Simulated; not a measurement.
## Ti$_{8}$Si$_{16}$B: nudged elastic band (part 3 of 3)

Ti$_{8}$Si$_{16}$B (defect cell, 25 atoms in the cell); DFT PBE, scalar-relativistic, plane waves, PAW, no spin polarisation; cutoff 420 eV, 4×4×4 k-mesh, Gaussian smearing of 0.1 eV. The structure derives from an entry of the Crystallography Open Database. It belongs to a series of runs on one base structure; here: climbing-image band for the jump of B by 2.45 A.

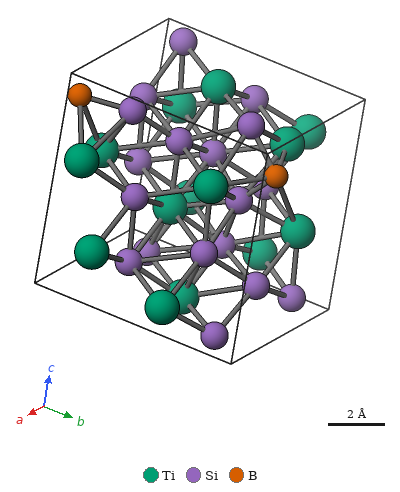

Figure 1. The input geometry (ball-and-stick view of the cell of the calculation, seen slightly off an axis). An atom can appear more than once, as a periodic image.

The last band as extended XYZ (Å, eV, eV/Å)
```
25
Lattice="4.8077 4.1352 4.2796 -4.8077 4.1352 -4.2796 -4.8077 -4.1352 4.2796" Properties=species:S:1:pos:R:3:forces:R:3 image=0 energy=-30338.78553
Ti   -1.1891    2.0531    2.1560    0.0042   0.0000   0.0004
Ti   -5.9849    2.1289    2.1517    0.0027   0.0095   0.0054
Ti   -3.6256   -2.1245    2.1518   -0.0023  -0.0087   0.0053
Ti   -3.6136    2.0866   -2.1236   -0.0048  -0.0005   0.0008
Ti   -2.3540   -0.0063   -0.0323    0.0084   0.0033  -0.0029
Ti   -7.2564    0.0109   -0.0322   -0.0086  -0.0045  -0.0032
Ti    0.0025    0.0022    4.3038    0.0000   0.0008   0.0087
Ti    0.0025    4.1374   -0.0245   -0.0003   0.0004   0.0036
Si   -3.5811    4.8334   -2.1031    0.0021  -0.0015  -0.0039
Si   -3.6174    0.6752    2.0907    0.0001   0.0009   0.0017
Si   -1.1944    4.8588    2.1355   -0.0016  -0.0011  -0.0016
Si   -1.4155    0.9010    6.2563    0.0196  -0.0134   0.0129
Si    1.1995    3.4162    2.1355    0.0012   0.0004  -0.0014
Si   -3.3872    3.2387    1.9766   -0.0192   0.0134   0.0136
Si   -1.2217   -0.6938    2.1765   -0.0020   0.0015  -0.0039
Si   -5.9931   -0.6707    2.0908    0.0001  -0.0014   0.0011
Si   -2.4118    5.4736    0.0100    0.0001   0.0023   0.0025
Si   -2.5001    1.3688    4.1940    0.0000  -0.0004  -0.0013
Si   -4.8160    1.3428   -0.0074    0.0008   0.0018  -0.0017
Si    0.1028    1.4978    0.1490   -0.0013  -0.0133  -0.0119
Si   -2.3026    2.7709   -0.0856    0.0007   0.0000  -0.0014
Si   -2.3909   -1.3340    4.2896   -0.0001  -0.0019   0.0028
Si    0.0133    2.7969    4.2722   -0.0006  -0.0017  -0.0010
Si   -0.0978    6.7769    0.1490    0.0010   0.0139  -0.0121
B     0.0025    0.0022    7.3367   -0.0002   0.0002  -0.0123
25
Lattice="4.8077 4.1352 4.2796 -4.8077 4.1352 -4.2796 -4.8077 -4.1352 4.2796" Properties=species:S:1:pos:R:3:forces:R:3 image=1 energy=-30338.45702
Ti   -1.2279    2.0802    2.1752    0.0181   0.0104   0.0693
Ti   -5.9794    2.1273    2.1490    0.0638   0.0944   0.1272
Ti   -3.6310   -2.1243    2.1490   -0.0638  -0.0943   0.1272
Ti   -3.5747    2.0580   -2.1044   -0.0182  -0.0104   0.0693
Ti   -2.3360    0.0009   -0.0251    0.0236   0.0115   0.0225
Ti   -7.2744    0.0020   -0.0251   -0.0236  -0.0116   0.0225
Ti    0.0025    0.0015    4.2402    0.0001   0.0001   0.0102
Ti    0.0025    4.1367   -0.0225   -0.0001   0.0000   0.0612
Si   -3.5892    4.8568   -2.1272    0.0270  -0.0926   0.0574
Si   -3.6063    0.7185    2.1050   -0.0339  -0.0259   0.0203
Si   -1.2166    4.8425    2.1322    0.0000  -0.0261   0.0551
Si   -1.2801    0.8083    6.3017   -0.2090   0.1467  -0.1231
Si    1.2217    3.4308    2.1322    0.0000   0.0260   0.0551
Si   -3.5226    3.3299    2.0221    0.2091  -0.1468  -0.1231
Si   -1.2135   -0.7187    2.1524   -0.0270   0.0927   0.0574
Si   -6.0041   -0.7156    2.1050    0.0339   0.0258   0.0203
Si   -2.4367    5.4613   -0.0132    0.0098   0.0149   0.0698
Si   -2.4392    1.3320    4.2386   -0.1466   0.0283  -0.0345
Si   -4.8221    1.3379   -0.0121   -0.0248   0.0045   0.0530
Si    0.0840    1.6395    0.1773    0.1444  -0.4214   0.2313
Si   -2.3635    2.8062   -0.0410    0.1466  -0.0284  -0.0345
Si   -2.3660   -1.3231    4.2664   -0.0098  -0.0148   0.0698
Si    0.0194    2.8002    4.2675    0.0249  -0.0045   0.0530
Si   -0.0790    6.6338    0.1773   -0.1444   0.4214   0.2313
B     0.0025    0.0015    7.6829    0.0000   0.0000  -1.1684
25
Lattice="4.8077 4.1352 4.2796 -4.8077 4.1352 -4.2796 -4.8077 -4.1352 4.2796" Properties=species:S:1:pos:R:3:forces:R:3 image=2 energy=-30337.29422
Ti   -1.2295    2.0807    2.1729   -0.0889   0.1154   0.1585
Ti   -6.0019    2.0936    2.1295    0.1216   0.1337   0.1992
Ti   -3.6085   -2.0922    2.1295   -0.1216  -0.1336   0.1993
Ti   -3.5732    2.0560   -2.1067    0.0889  -0.1156   0.1585
Ti   -2.3414    0.0031   -0.0131    0.0313   0.0219   0.0401
Ti   -7.2690   -0.0016   -0.0131   -0.0313  -0.0219   0.0401
Ti    0.0025    0.0007    4.2566    0.0001   0.0000  -0.0220
Ti    0.0025    4.1359   -0.0196   -0.0001   0.0000   0.0012
Si   -3.6004    4.8825   -2.1268    0.0101  -0.0421   0.0256
Si   -3.5943    0.7279    2.1186   -0.0318   0.0269   0.0330
Si   -1.2173    4.8474    2.1349   -0.0193  -0.0654   0.0458
Si   -1.2102    0.7601    6.3638   -0.0722   0.0414  -0.0626
Si    1.2223    3.4244    2.1349    0.0193   0.0654   0.0458
Si   -3.5925    3.3766    2.0842    0.0722  -0.0415  -0.0626
Si   -1.2023   -0.7458    2.1528   -0.0101   0.0421   0.0256
Si   -6.0161   -0.7264    2.1186    0.0318  -0.0269   0.0330
Si   -2.4387    5.4568   -0.0176   -0.0400   0.0031   0.0419
Si   -2.3928    1.3220    4.2671   -0.1264   0.0066   0.0027
Si   -4.8136    1.3328   -0.0107   -0.0469  -0.0054   0.0471
Si    0.0403    1.7724    0.1090    0.2297  -0.2758   0.7111
Si   -2.4099    2.8147   -0.0125    0.1264  -0.0067   0.0027
Si   -2.3640   -1.3202    4.2620    0.0400  -0.0030   0.0419
Si    0.0109    2.8039    4.2689    0.0469   0.0054   0.0471
Si   -0.0352    6.4995    0.1090   -0.2298   0.2757   0.7111
B     0.0025    0.0007    8.0971    0.0000   0.0000  -2.4643
25
Lattice="4.8077 4.1352 4.2796 -4.8077 4.1352 -4.2796 -4.8077 -4.1352 4.2796" Properties=species:S:1:pos:R:3:forces:R:3 image=3 energy=-30336.48202
Ti   -1.2153    2.0673    2.1644   -0.0009   0.0281  -0.0073
Ti   -6.0230    2.0679    2.1152   -0.0009  -0.0281   0.0073
Ti   -3.5874   -2.0679    2.1151    0.0009   0.0282   0.0073
Ti   -3.5874    2.0679   -2.1151    0.0009  -0.0282  -0.0073
Ti   -2.3455    0.0000    0.0000    0.0027   0.0000   0.0000
Ti   -7.2650    0.0000    0.0000   -0.0027   0.0000   0.0000
Ti    0.0025    0.0000    4.2796    0.0001   0.0000   0.0000
Ti    0.0025    4.1352    0.0000   -0.0001   0.0000   0.0000
Si   -3.6029    4.8879   -2.1120    0.0001  -0.0038   0.0021
Si   -3.5889    0.7220    2.1324   -0.0020  -0.0053  -0.0009
Si   -1.2138    4.8572    2.1472    0.0020  -0.0053   0.0009
Si   -1.1997    0.7527    6.3916   -0.0001  -0.0038  -0.0022
Si    1.2189    3.4132    2.1472   -0.0020   0.0053   0.0009
Si   -3.6029    3.3825    2.1120    0.0001   0.0038  -0.0021
Si   -1.1997   -0.7527    2.1676   -0.0001   0.0038   0.0022
Si   -6.0216   -0.7220    2.1324    0.0020   0.0053  -0.0009
Si   -2.4301    5.4561   -0.0054    0.0107   0.0025   0.0044
Si   -2.3726    1.3210    4.2850   -0.0107   0.0024  -0.0044
Si   -4.8052    1.3303    0.0000    0.0000  -0.0165   0.0000
Si    0.0025    1.8237    0.0000    0.0000   0.0343   0.0000
Si   -2.4301    2.8142    0.0054    0.0107  -0.0025  -0.0044
Si   -2.3726   -1.3210    4.2742   -0.0107  -0.0024   0.0044
Si    0.0025    2.8049    4.2796    0.0000   0.0165   0.0000
Si    0.0025    6.4466    0.0000    0.0000  -0.0343   0.0000
B     0.0025    0.0000    8.5592    0.0000   0.0000   0.0000
25
Lattice="4.8077 4.1352 4.2796 -4.8077 4.1352 -4.2796 -4.8077 -4.1352 4.2796" Properties=species:S:1:pos:R:3:forces:R:3 image=4 energy=-30337.29422
Ti   -1.1942    2.0416    2.1501    0.1216  -0.1337  -0.1992
Ti   -6.0372    2.0545    2.1067   -0.0889  -0.1154  -0.1585
Ti   -3.5732   -2.0560    2.1067    0.0889   0.1156  -0.1585
Ti   -3.6085    2.0922   -2.1295   -0.1216   0.1336  -0.1993
Ti   -2.3414   -0.0031    0.0131    0.0313  -0.0219  -0.0401
Ti   -7.2690    0.0016    0.0131   -0.0313   0.0219  -0.0401
Ti    0.0025   -0.0007    4.3025    0.0001   0.0000   0.0220
Ti    0.0025    4.1344    0.0196   -0.0001   0.0000  -0.0012
Si   -3.5925    4.8938   -2.0842    0.0722   0.0415   0.0626
Si   -3.5854    0.7107    2.1447    0.0193  -0.0654  -0.0458
Si   -1.2083    4.8616    2.1610    0.0318   0.0269  -0.0330
Si   -1.2023    0.7458    6.4064   -0.0101  -0.0421  -0.0256
Si    1.2134    3.4072    2.1610   -0.0318  -0.0269  -0.0330
Si   -3.6004    3.3879    2.1268    0.0101   0.0421  -0.0256
Si   -1.2102   -0.7601    2.1954   -0.0722  -0.0414   0.0626
Si   -6.0250   -0.7122    2.1447   -0.0193   0.0654  -0.0458
Si   -2.4099    5.4556    0.0125    0.1264   0.0067  -0.0027
Si   -2.3640    1.3202    4.2972    0.0400   0.0030  -0.0419
Si   -4.7968    1.3313    0.0107    0.0469  -0.0054  -0.0471
Si   -0.0352    1.7709   -0.1090   -0.2298  -0.2757  -0.7111
Si   -2.4387    2.8135    0.0176   -0.0400  -0.0031  -0.0419
Si   -2.3928   -1.3220    4.2921   -0.1264  -0.0066  -0.0027
Si   -0.0059    2.8024    4.2903   -0.0469   0.0054  -0.0471
Si    0.0403    6.4980   -0.1090    0.2297   0.2758  -0.7111
B     0.0025   -0.0007    9.0213    0.0000   0.0000   2.4643
25
Lattice="4.8077 4.1352 4.2796 -4.8077 4.1352 -4.2796 -4.8077 -4.1352 4.2796" Properties=species:S:1:pos:R:3:forces:R:3 image=5 energy=-30338.45702
Ti   -1.1717    2.0079    2.1306    0.0638  -0.0944  -0.1272
Ti   -6.0357    2.0550    2.1044    0.0181  -0.0104  -0.0693
Ti   -3.5747   -2.0580    2.1044   -0.0182   0.0104  -0.0693
Ti   -3.6310    2.1243   -2.1490   -0.0638   0.0943  -0.1272
Ti   -2.3360   -0.0009    0.0251    0.0236  -0.0115  -0.0225
Ti   -7.2744   -0.0020    0.0251   -0.0236   0.0116  -0.0225
Ti    0.0025   -0.0015    4.3190    0.0001  -0.0001  -0.0102
Ti    0.0025    4.1337    0.0225   -0.0001   0.0000  -0.0612
Si   -3.5226    4.9405   -2.0221    0.2091   0.1468   0.1231
Si   -3.5861    0.7044    2.1474    0.0000  -0.0260  -0.0551
Si   -1.1964    4.8507    2.1746    0.0339  -0.0258  -0.0203
Si   -1.2135    0.7187    6.4068   -0.0270  -0.0927  -0.0574
Si    1.2014    3.4166    2.1746   -0.0339   0.0259  -0.0203
Si   -3.5892    3.4136    2.1272    0.0270   0.0926  -0.0574
Si   -1.2801   -0.8083    2.2575   -0.2090  -0.1467   0.1231
Si   -6.0244   -0.7074    2.1474    0.0000   0.0261  -0.0551
Si   -2.3635    5.4642    0.0410    0.1466   0.0284   0.0345
Si   -2.3660    1.3231    4.2928   -0.0098   0.0148  -0.0698
Si   -4.7884    1.3349    0.0121    0.0249   0.0045  -0.0530
Si   -0.0790    1.6366   -0.1773   -0.1444  -0.4214  -0.2313
Si   -2.4367    2.8091    0.0132    0.0098  -0.0149  -0.0698
Si   -2.4392   -1.3320    4.3206   -0.1466  -0.0283   0.0345
Si   -0.0143    2.7973    4.2917   -0.0248  -0.0045  -0.0530
Si    0.0840    6.6308   -0.1773    0.1444   0.4214  -0.2313
B     0.0025   -0.0015    9.4355    0.0000   0.0000   1.1684
25
Lattice="4.8077 4.1352 4.2796 -4.8077 4.1352 -4.2796 -4.8077 -4.1352 4.2796" Properties=species:S:1:pos:R:3:forces:R:3 image=6 energy=-30338.78553
Ti   -1.1771    2.0063    2.1279    0.0027  -0.0095  -0.0054
Ti   -5.9968    2.0821    2.1236    0.0042   0.0000  -0.0004
Ti   -3.6136   -2.0866    2.1236   -0.0048   0.0005  -0.0008
Ti   -3.6256    2.1245   -2.1518   -0.0023   0.0087  -0.0053
Ti   -2.3540    0.0063    0.0323    0.0084  -0.0033   0.0029
Ti   -7.2564   -0.0109    0.0322   -0.0086   0.0045   0.0032
Ti    0.0025   -0.0022    4.2554    0.0000  -0.0008  -0.0087
Ti    0.0025    4.1330    0.0245   -0.0003  -0.0004  -0.0036
Si   -3.3872    5.0317   -1.9766   -0.0192  -0.0134  -0.0136
Si   -3.6082    0.7190    2.1441    0.0012  -0.0004   0.0014
Si   -1.1853    4.8059    2.1888    0.0001   0.0014  -0.0011
Si   -1.2217    0.6938    6.3827   -0.0020  -0.0015   0.0039
Si    1.1904    3.4600    2.1889    0.0001  -0.0009  -0.0017
Si   -3.5811    3.4369    2.1031    0.0021   0.0015   0.0039
Si   -1.4155   -0.9010    2.3029    0.0196   0.0134  -0.0129
Si   -6.0021   -0.7236    2.1441   -0.0016   0.0011   0.0016
Si   -2.3026    5.4995    0.0856    0.0007   0.0000   0.0014
Si   -2.3909    1.3340    4.2696   -0.0001   0.0019  -0.0028
Si   -4.7944    1.3383    0.0074   -0.0006   0.0017   0.0010
Si   -0.0978    1.4935   -0.1490    0.0010  -0.0139   0.0121
Si   -2.4118    2.7968   -0.0100    0.0001  -0.0023  -0.0025
Si   -2.5001   -1.3688    4.3652    0.0000   0.0004   0.0013
Si   -0.0082    2.7924    4.2870    0.0008  -0.0018   0.0017
Si    0.1028    6.7725   -0.1490   -0.0013   0.0133   0.0119
B     0.0025   -0.0022    9.7817   -0.0002  -0.0002   0.0123
```

Key numbers

- outcome: converged
- barrier, forward: 2.304 eV
- barrier, backward: 2.304 eV
- electrons treated: 163
- wall time: 35 min (CPU time 1.6 h)
- peak memory: 4.9 GiB

Notes

The order of the saddle point was not checked.

Hardware used: 4 threads of Intel Xeon at 2.5 GHz (Skylake/Cascade Lake). The host was shared with other jobs. The program was a development build.
